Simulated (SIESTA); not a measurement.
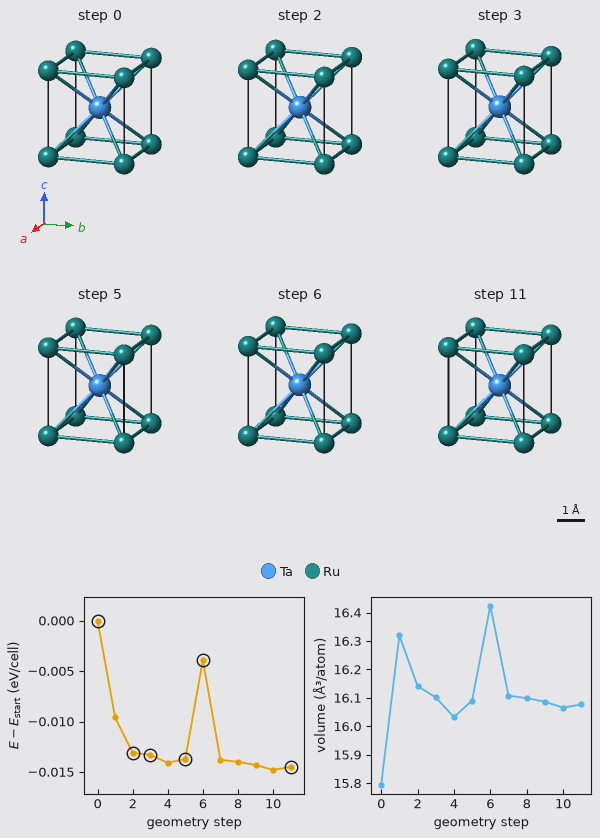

Frames of a relaxation of a crystal of TaRu (set up in P4/mmm), marked on the history of the run. The picture is a ball-and-stick view of the cell of the calculation, seen slightly off an axis.

The run lets cell and atoms move.

All numbers below come from SIESTA, Kohn-Sham DFT of a periodic cell, PBE, PseudoDojo 0.4 standard, converted to PSML.

Input
```
SystemName                      TaRu
SystemLabel                     TaRu
NumberOfSpecies                 2
NumberOfAtoms                   2
%block ChemicalSpeciesLabel
  1  73 Ta
  2  44 Ru
%endblock ChemicalSpeciesLabel

LatticeConstant                 1.0 Ang
%block LatticeVectors
     3.0530000000     0.0000000000     0.0000000000
     0.0000000000     3.0530000000     0.0000000000
     0.0000000000     0.0000000000     3.3890000000
%endblock LatticeVectors
AtomicCoordinatesFormat         Ang
%block AtomicCoordinatesAndAtomicSpecies
     1.5265000000     1.5265000000     1.6945000000  1
     0.0000000000     0.0000000000     0.0000000000  2
%endblock AtomicCoordinatesAndAtomicSpecies

%block kgrid.MonkhorstPack
    5   0   0  0.0
    0   5   0  0.0
    0   0   4  0.0
%endblock kgrid.MonkhorstPack
XC.Functional                   GGA
XC.Authors                      PBE
PAO.BasisSize                   DZP
PAO.EnergyShift                 0.003 Ry
Mesh.Cutoff                     800 Ry
OccupationFunction              FD
ElectronicTemperature           0.05 eV
MaxSCFIterations                120
SCF.MustConverge                false
SCF.Mixer.Method                Pulay
SCF.Mixer.Weight                0.25
SCF.Mixer.History               8
SCF.DM.Tolerance                5.0e-05
SCF.H.Tolerance                 1.0e-03 eV
WriteForces                     true
Charge.Mulliken                 end
MD.TypeOfRun                    CG
MD.Steps                        40
MD.MaxForceTol                  0.01 eV/Ang
MD.MaxDispl                     0.1 Ang
WriteCoorStep                   true
AtomCoorFormatOut               Fractional
MD.VariableCell                 true
MD.MaxStressTol                 0.1 GPa
%block PAO.Basis
  Ta 5
  n=5 0 2
    3.138 0.000
  n=6 0 2
    7.733 0.000
  n=5 1 2
    3.782 0.000
  n=6 1 1
    7.733
  n=5 2 2
    7.181 0.000
  Ru 5
  n=4 0 2
    2.997 0.000
  n=5 0 2
    8.634 0.000
  n=4 1 2
    3.435 0.000
  n=5 1 1
    8.634
  n=4 2 2
    5.937 0.000
%endblock PAO.Basis
```

Run as
```bash
siesta < TaRu.fdf > TaRu.out 2>&1
```

Question: Describe the path.

Answer: The run was cut off at its time limit before the relaxation converged, so the last structure is only a point on the way. The energy falls by 14.5 meV per cell of the calculation in 11 geometry steps. Pressure: 5.42 GPa at the start and 0.20 GPa at the end. No atom moves by more than 0.005 Å relative to the cell. The volume changes by +1.8 %, with a = b 3.053 → 3.041 Å (−0.4 %), c 3.389 → 3.477 Å (+2.6 %). Among the contacts that change: Ta–Ta 3.389 → 3.477 Å, Ru–Ta 2.744 → 2.765 Å, Ta–Ta 3.053 → 3.041 Å, Ru–Ru 3.053 → 3.041 Å. The space group stays P4/mmm (No. 123). From step 0 to 2: volume +2.2 %, energy −13.1 meV per cell of the calculation. From step 2 to 3: volume −0.2 %, energy −0.2 meV per cell of the calculation. From step 3 to 5: energy −0.4 meV per cell of the calculation. From step 5 to 6: volume +2.1 %, energy +9.8 meV per cell of the calculation. From step 6 to 11: volume −2.1 %, energy −10.6 meV per cell of the calculation.

Limits of the set-up: the k-point mesh may be coarse for a cell with partly filled bands.

The PBE cell relaxation behind this (2 atoms in its input) was stopped at its time limit after 19 min of wall time on one thread of Intel Xeon Platinum 8488C (Sapphire Rapids). The host was shared with other jobs, which can slow a run.
